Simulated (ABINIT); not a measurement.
## Phonon bands calculation, with input and output: YS (part 4 of 4)

Continued. System: YS (2 atoms in the cell). Method: Kohn-Sham DFT of a periodic cell, LDA, PseudoDojo NC SR LDA v0.4.1 standard, no spin polarisation (ABINIT 10.8.3); cutoff 979.61 eV, 4×4×4 k-mesh, fermi-dirac of 0.05 eV. The structure derives from an entry of the Crystallography Open Database.

Geometry of the input (Å; fractional positions):
```
0.0000  2.7083  2.7083
2.7083  0.0000  2.7083
2.7083  2.7083  0.0000
Y  0.5000  0.5000  0.5000
S  0.0000  0.0000  0.0000
```

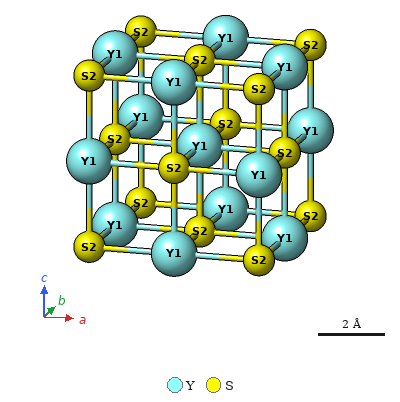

Fig. 1: The structure (ball-and-stick view of the cell 4 times as large as that of the calculation, set on its symmetry axes, seen slightly off an axis; atoms are numbered from 1 in the order of the input). An atom can appear more than once, as a periodic image.

File anaddb.abi
```
ddb_filepath "merged_DDB"
output_file "anaddb.abo"
outdata_prefix "ana"
asr 1
chneut 0
dipdip 0
dieflag 0
enunit 0
ifcflag 1
brav 1
ngqpt 2 2 2
nqshft 1
q1shft 0.0 0.0 0.0
nqpath 10
ndivsm 6
qpath
     0.0000000000     0.0000000000     0.0000000000
     0.5000000000     0.0000000000     0.5000000000
     0.5000000000     0.2500000000     0.7500000000
     0.3750000000     0.3750000000     0.7500000000
     0.0000000000     0.0000000000     0.0000000000
     0.5000000000     0.5000000000     0.5000000000
     0.6250000000     0.2500000000     0.6250000000
     0.5000000000     0.2500000000     0.7500000000
     0.5000000000     0.5000000000     0.5000000000
     0.3750000000     0.3750000000     0.7500000000
prtdos 2
ng2qpt 20 20 20
dosdeltae 2.0e-5
```

Command:
```bash
mpirun --bind-to none -np 4 abinit run.abi > log 2>&1
mrgddb < mrgddb.in > mrgddb.log 2>&1
anaddb anaddb.abi > anaddb.log 2>&1
```

Summary

```tsv
quantity	value
outcome	converged
space group (tolerance 0.01 Å)	Fm-3m (225)
electrons treated	17
free energy	−1417.0985 eV
Fermi energy	10.104 eV
pressure	0.34 GPa
largest force (length of the vector)	under 0.001 eV/Å
hardware	4 threads of Arm Neoverse V2, 24 GiB of memory available, shared host
wall time	5.6 min (CPU time 22 min)
peak memory	0.92 GiB
```

Remarks

Further notes kept with the run: chneut/=0 not allowed with q/=0 => chneut reset to 0 locally; asr/=0 not allowed with q/=0 => asr reset to 0 locally. Points of doubt noted for this run: k mesh coarse for metal response. The cell holds an odd number of electrons but the run has no spin polarisation. The k-point mesh may be coarse for a cell of this size, so the results may not be converged.
